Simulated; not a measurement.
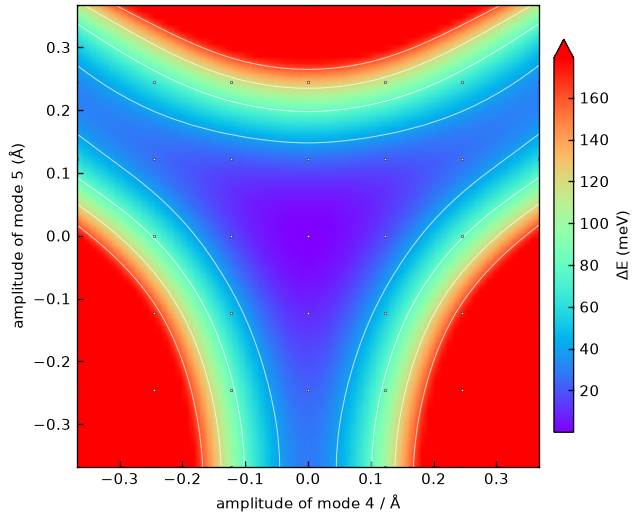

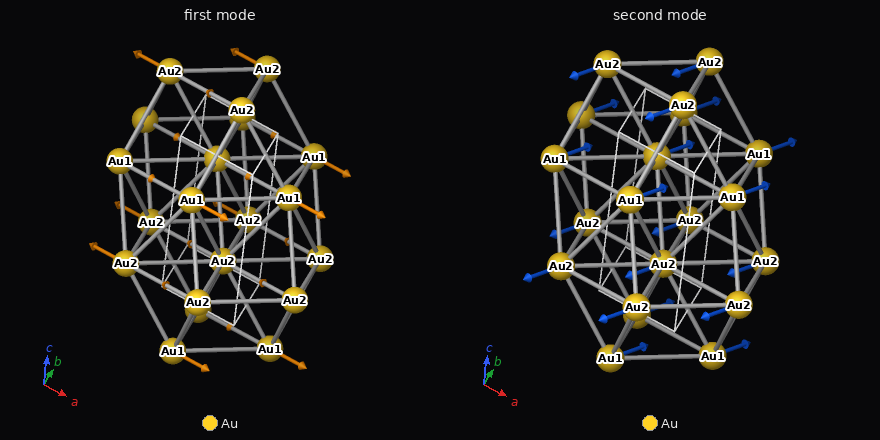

Energy landscape of Au (P6_3/mmc, No. 194; 2 atoms in the cell). 
- The energy is mapped over two normal modes frozen in (zone-centre modes of the 2-atom cell of this scan).
- The first coordinate is: amplitude of mode 4 (39 cm⁻¹), largest displacement; the second: amplitude of mode 5 (39 cm⁻¹), largest displacement.
- Nothing is relaxed (the cell and all other modes fixed).
- The scan uses a 7 × 7 grid; 28 points were computed and 21 follow by symmetry.
- Points are written as (first, second).
- Energies are in meV per cell, from the lowest grid point.
- Computed with DFT PBEsol, scalar-relativistic, plane waves, PAW. Settings: cutoff 420 eV, k-mesh 18×18×10 in the order of the run's cell vectors, gaussian smearing 0.15 eV, no spin polarisation.

Drawn: a smooth colour map with a few white contour lines, dots at the grid points, one colour for all values above the top of the scale. Between grid points the surface is interpolated. The second picture is the structure at the lowest point

Question: Where are the wells?

Answer: The lowest grid point is at (0.000 Å, 0.000 Å). No other kind of well shows on this grid. The highest grid point, (−0.368 Å, −0.368 Å), lies 600 meV above the lowest.

Each point was launched as `dft run input.yaml --threads 1 --pin off --max-ram 2048MiB --backend cpu --events-out ev --progress --plain --runs-dir out`. Time for the 28 points that were run: 11 min on 1 thread of Arm Neoverse V2, with other jobs on the host.
